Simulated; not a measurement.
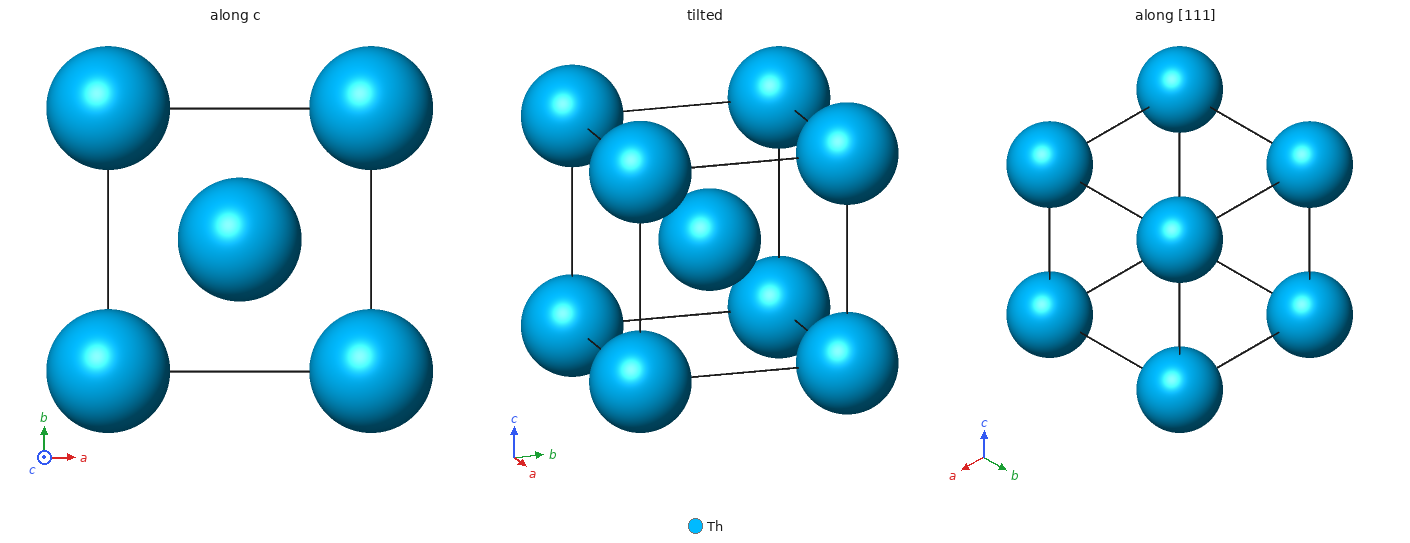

View along the c axis, slightly off an axis and along [111], drawn as a spheres-only model. The parallelepiped is the conventional unit cell.

Cell dimensions are a = 4.11 Å, b = 4.11 Å, c = 4.11 Å, α = 90.00°, β = 90.00°, γ = 90.00°.

> How many atoms belong to the cell?

2 (thorium), counting shared atoms by their share.

> What space-group symmetry does the structure have?

Im-3m (No. 229), with Th on 2a.

> Name the structure type.

Body-centred cubic (W type).

Starting structure: a structure as deposited in the Crystallography Open Database. Earlier steps of the study may have refined or changed the cell and positions. A calculation with the program used it as input.

Run time: the run behind this needed 11 s on one thread of Intel Xeon Platinum 8488C (Sapphire Rapids), with a peak memory of 0.47 GiB. The host was shared with other jobs. The program was a development build.
